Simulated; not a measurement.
# Calculations on TiAl3

Part 1: Relaxation

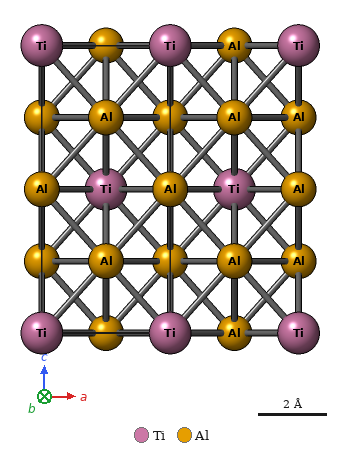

This is the input geometry for a relaxation of a crystal of TiAl₃ (set up in I4/mmm). A ball-and-stick model of the conventional cell (2 times the calculation's cell), repeated 2 × 1 × 1 with one cell outlined, seen along the b axis. Lengths and directions refer to the drawn axes.

Theory: DFT PBE, scalar-relativistic, plane waves, PAW.

The input:
```yaml
crystal:
  lattice:
    - [-1.9111067713, 1.9111067713, 4.2806687947]
    - [1.9111067713, -1.9111067713, 4.2806687947]
    - [1.9111067713, 1.9111067713, -4.2806687947]
  atoms:
    - { symbol: Ti, position: [0.0, 0.0, 0.0] }
    - { symbol: Al, position: [0.5, 0.5, 0.0] }
    - { symbol: Al, position: [0.75, 0.25, 0.5] }
    - { symbol: Al, position: [0.25, 0.75, 0.5] }
basis:
  ecutwfc: 420
kpoints:
  mp_grid: { grid: [16, 16, 16] }
hamiltonian:
  xc: pbe
scf:
  occupations: { method: gaussian, width: 0.1 }
output:
  forces: true
  stress: true
  eigenvalues: true
  write_density: true
  write_potential: true
  elf: true
  volumetric_format: npy
relax:
  adjacent_minimum: "off"
  f_tol: 0.005
  max_steps: 80
  cell: { stress_tol: 0.05 }
```

Run as
```bash
dft run input.yaml --threads 1 --pin off --max-ram 2560MiB --backend cpu --events-out ev --progress --plain --runs-dir out
```

Where does the relaxation end?

Answer. After 2 accepted moves (3 points after the start) the energy has fallen by 1.9 meV per atom. All forces vanish by symmetry, so only the cell relaxes. The pressure goes from 2.10 to −0.01 GPa. The SCF was repeated once at an unchanged geometry on a basis and grid sized afresh for the cell, which shifted the energy by 0.1 meV per atom at most. No atom moves by more than 0.005 Å relative to the cell. The volume changes by +1.9 %, with a = b 3.822 → 3.845 Å (+0.6 %), c 8.561 → 8.623 Å (+0.7 %). Among the contacts that change: Al2–Al3 2.869 → 2.889 Å, Ti1–Al3 2.869 → 2.889 Å, Ti1–Al2 2.703 → 2.719 Å, Al3–Al4 2.703 → 2.719 Å. The space group stays I4/mmm (No. 139).

Step by step:

| step | E − E(0), meV/atom | pressure, GPa | volume, Å³/atom | note |
| --- | --- | --- | --- | --- |
| 0 | 0.00 | 2.10 | 15.634 |  |
| 1 | -1.39 | -0.78 | 16.056 |  |
| 2 | -1.83 | -0.02 | 15.938 |  |
| 3 | -1.94 | -0.01 | 15.938 | same geometry, new basis |

Part 2: Relaxation

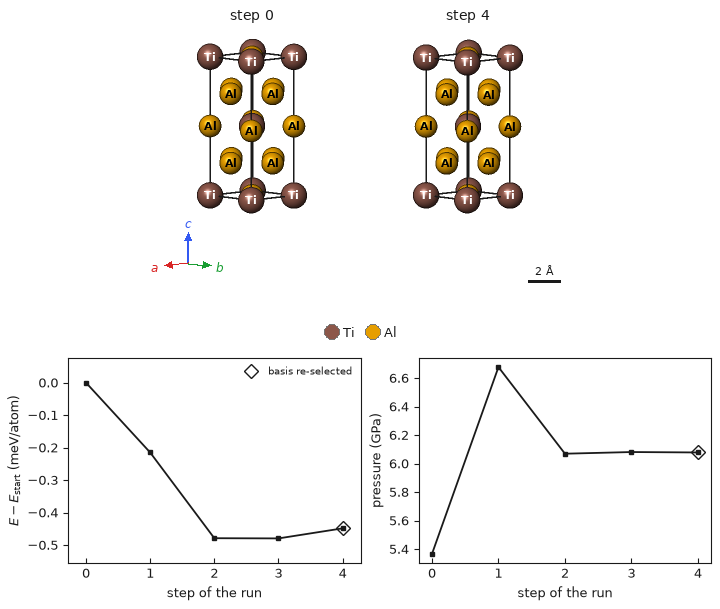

First and last geometry of a relaxation of solid TiAl$_{3}$ (set up in I4/mmm), with the history of the run. Style: spheres-only. Shown: the cell of the calculation, from a free direction.

Case: biaxial strain in the a-b plane of -3.0 %; c and atoms relaxed.

Method: DFT PBE, scalar-relativistic, plane waves, PAW.

Input file:
```yaml
crystal:
  lattice:
    - [3.729986453, 0.0, 0.0]
    - [0.0, 3.729986453, 0.0]
    - [0.0, 0.0, 8.7780201651]
  atoms:
    - { symbol: Ti, position: [0.0, 0.0, 0.0] }
    - { symbol: Ti, position: [0.5, 0.5, 0.5] }
    - { symbol: Al, position: [0.5, 0.5, 0.0] }
    - { symbol: Al, position: [0.0, 0.5, 0.25] }
    - { symbol: Al, position: [0.5, 0.0, 0.25] }
    - { symbol: Al, position: [0.0, 0.0, 0.5] }
    - { symbol: Al, position: [0.5, 0.0, 0.75] }
    - { symbol: Al, position: [0.0, 0.5, 0.75] }
basis:
  ecutwfc: 420
kpoints:
  mp_grid: { grid: [10, 10, 4] }
hamiltonian:
  xc: pbe
scf:
  occupations: { method: gaussian, width: 0.1 }
output:
  forces: true
  stress: true
  eigenvalues: true
relax:
  adjacent_minimum: "off"
  f_tol: 0.008
  max_steps: 40
  cell: { stress_tol: 0.015, fix: [a, b, gamma] }
```

Launched with:
```bash
dft run input.yaml --threads 1 --pin off --max-ram 2560MiB --backend cpu --events-out ev --progress --plain --runs-dir out
```

Did the run converge, and what did it change?

Answer. It converged. The atoms keep their places relative to the cell (all moves are under 0.005 Å). Cell: a = b unchanged at 3.730 Å, c 8.778 → 8.723 Å (−0.6 %). Volume −0.6 %. Among the contacts that change: Ti1–Al4 2.880 → 2.870 Å, Al3–Al4 2.880 → 2.870 Å. The space group stays I4/mmm (No. 139). Over 3 accepted moves (4 points after the start) the energy falls by 0.4 meV per atom. All forces vanish by symmetry, so only the cell relaxes. The pressure goes from 5.37 to 6.08 GPa. The SCF was repeated once at an unchanged geometry on a basis and grid sized afresh for the cell, which shifted the energy by less than 0.05 meV per atom at most.

```tsv
step	E − E(0), meV/atom	pressure, GPa	volume, Å³/atom	note
0	0.00	5.37	15.266	
1	-0.22	6.68	15.095	
2	-0.48	6.07	15.172	
3	-0.48	6.08	15.171	
4	-0.45	6.08	15.171	same geometry, new basis
```

Part 3: Series

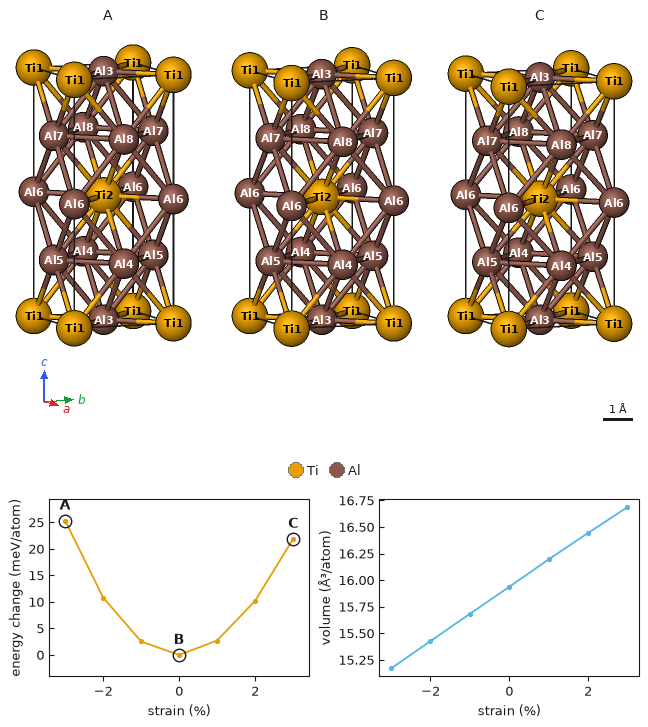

Members of a series of calculations on crystalline TiAl3 (set up in I4/mmm), marked on the first curve. The picture is a ball-and-stick view of the cell of the calculation, seen slightly off an axis.

Theory: DFT PBE, scalar-relativistic, plane waves, PAW. Settings: plane-wave cutoff 420 eV; k-point mesh 10 × 10 × 4; occupations gaussian; smearing width 0.1 eV; no spin polarisation.

Q: Describe the series.

A: Biaxial strain in the a–b plane, c and atoms relaxed. A (strain −3.0 %): energy change 25.3 meV/atom, volume 15.17 Å³ per atom. B (strain 0.0 %): energy change 0.0 meV/atom, volume 15.94 Å³ per atom. C (strain 3.0 %): energy change 21.9 meV/atom, volume 16.69 Å³ per atom. The rest compares A with C. Cell: a = b 3.730 → 3.961 Å (+6.2 %), c 8.723 → 8.510 Å (−2.4 %). Volume +10.0 %. Some distances before and after: Al–Al 2.637 → 2.801 Å, Al–Ti 2.637 → 2.801 Å, Al–Ti 2.870 → 2.907 Å.

Wall time of the runs, where recorded: PBE single point (8 atoms), 7 s; PBE cell relaxation (7 runs, 4 to 8 atoms), 27 to 82 s each. They ran on one thread of Arm Neoverse V2 or Intel Xeon 6975P-C (Granite Rapids). The times give a sense of scale, and aren't a controlled comparison. The hosts were shared, and the program was a development build.
